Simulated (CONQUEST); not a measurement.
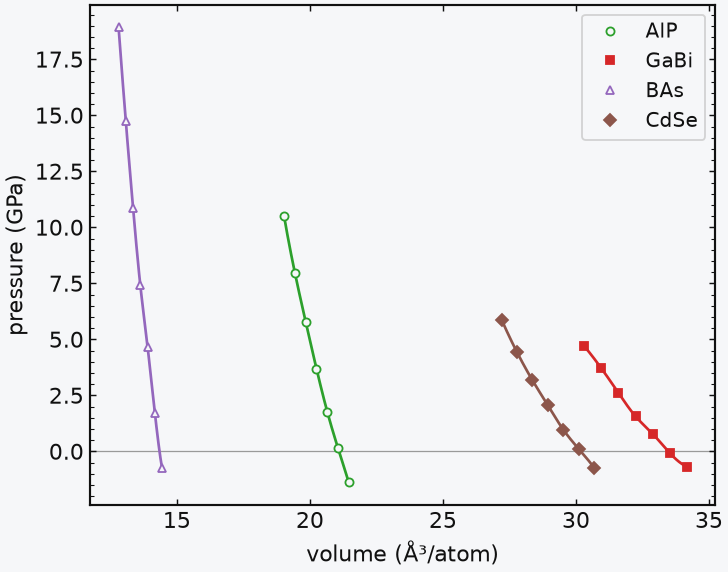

The picture above shows the pressure against volume, with one curve for each compound, for AlP, BAs, CdSe and GaBi (all in space group F-43m (No. 216)).

Method: DFT in numerical atomic orbitals with pseudopotentials, no spin polarisation; energies at scaled volumes of the given cell, shape and fractions fixed, counted from the fit's minimum, third-order Birch-Murnaghan fit (CONQUEST 1.3). Level: PBE.

occupations Fermi–Dirac; smearing width 0.05 eV; potentials PseudoDojo NC PBE.

Settings that differ: AlP: k mesh 7×7×5; GaBi: k mesh 6×6×4; BAs: k mesh 8×8×6; CdSe: k mesh 6×6×5.

Order the curves by fitted equilibrium volume, smallest first.

Answer. BAs 14.372, AlP 21.087, CdSe 30.168, GaBi 33.518 Å³/atom.

Order the curves by fitted bulk modulus, smallest first.

Answer. GaBi 37.8, CdSe 44.7, AlP 84.1, BAs 125.0 GPa.

For AlP: read off the course of the pressure.

Answer. It falls from 10.49 GPa at volume 19.03 Å³/atom to −1.38 GPa at 21.46 Å³/atom, and changes sign near 21.10 Å³/atom.

Note: small atomic basis (BAs); spin-orbit coupling left out, heavy elements (GaBi).

Cost: 4 timed runs behind this (PBE equation of state) took 3.6 to 5.8 min of wall time each, on one thread of various Intel Xeon processors. The hosts were shared with other jobs.
